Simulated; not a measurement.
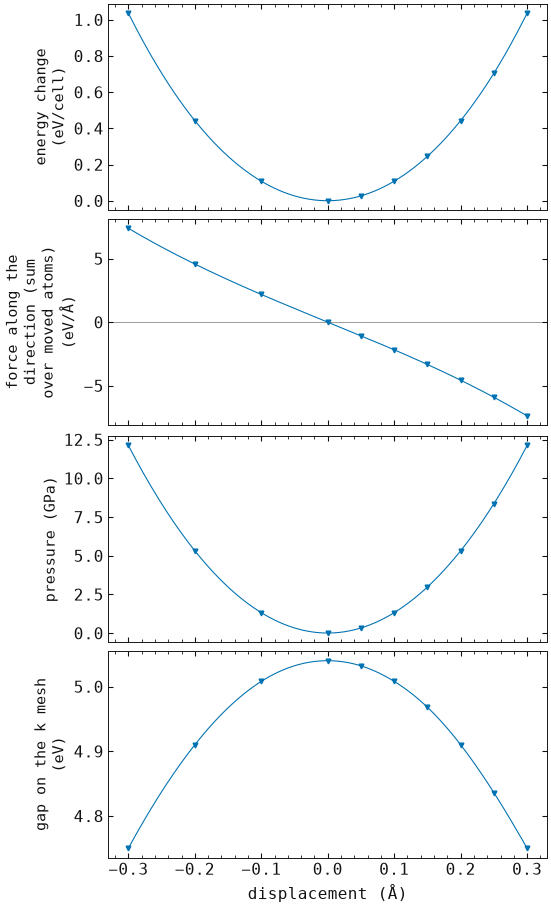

How it was computed, with an electronic-structure code: one atom of a crystal moved along a line, all else fixed, by plane-wave density functional theory with PAW datasets, free energies less that of the undisturbed cell, pressure positive in compression; scalar-relativistic. Level: PBE, no spin polarisation.

```json
{"setting": "wave cutoff", "value": "420 eV"}
{"setting": "k mesh", "value": "6×6×8"}
{"setting": "occupations", "value": "Gaussian"}
{"setting": "smearing width", "value": "0.05 eV"}
{"setting": "k shift", "value": "(0, 0, 0) (mesh steps)"}
{"setting": "start", "value": "relaxed"}
{"setting": "moved atom", "value": "1"}
{"setting": "direction", "value": "(0, 0, 1) (Cartesian unit vector)"}
```

Starting cell:
```yaml
crystal:
  lattice:
    - [4.23612, 0.00000, 0.00000]
    - [0.00000, 4.23612, 0.00000]
    - [0.00000, 0.00000, 2.69048]
  atoms:
    - { symbol: Si, position: [0.50000, 0.50000, 0.50000] }
    - { symbol: Si, position: [0.00000, 0.00000, 0.00000] }
    - { symbol: O, position: [0.69302, 0.69302, 0.00000] }
    - { symbol: O, position: [0.19302, 0.80698, 0.50000] }
    - { symbol: O, position: [0.30698, 0.30698, 0.00000] }
    - { symbol: O, position: [0.80698, 0.19302, 0.50000] }
```

Caption: Energy change, force along the direction (sum over moved atoms), pressure and gap on the k mesh against displacement for SiO₂, space group P4_2/mnm (No. 136).

The points at displacement −0.2, 0.1 and 0.3 follow from computed ones by symmetry.

The energy rises on both sides of the starting structure, which is therefore the lowest of these points. The energy change is 1.04 eV/cell at displacement −0.30 Å and 1.04 eV/cell at 0.30 Å; the lowest computed point is at displacement 0.00 Å (0.00 eV/cell), and no other minimum shows. The force along the direction (sum over moved atoms) falls from 7.4 eV/Å at displacement −0.30 Å to −7.4 eV/Å at 0.30 Å, and changes sign near 0.00 Å. The pressure goes from 12.1 GPa at displacement −0.30 Å to 12.1 GPa at 0.30 Å, not monotonically, with a low of 0.0 GPa at 0.00 Å. The gap on the k mesh stays open and runs from 4.750 eV at displacement −0.30 Å to 4.750 eV at 0.30 Å, with its largest value, 5.040 eV, at 0.00 Å.

Run times: 7 of the runs behind this (PBE single point; inputs of 6 atoms) took 10 to 22 s of wall time each (median 17 s), on one thread of AMD EPYC 7571. Launch command: `dft run input.yaml --threads 1 --pin off --max-ram 2560MiB --backend cpu --events-out ev --progress --plain --runs-dir out`. The hosts were shared, so the times are rough. The program was a development build.
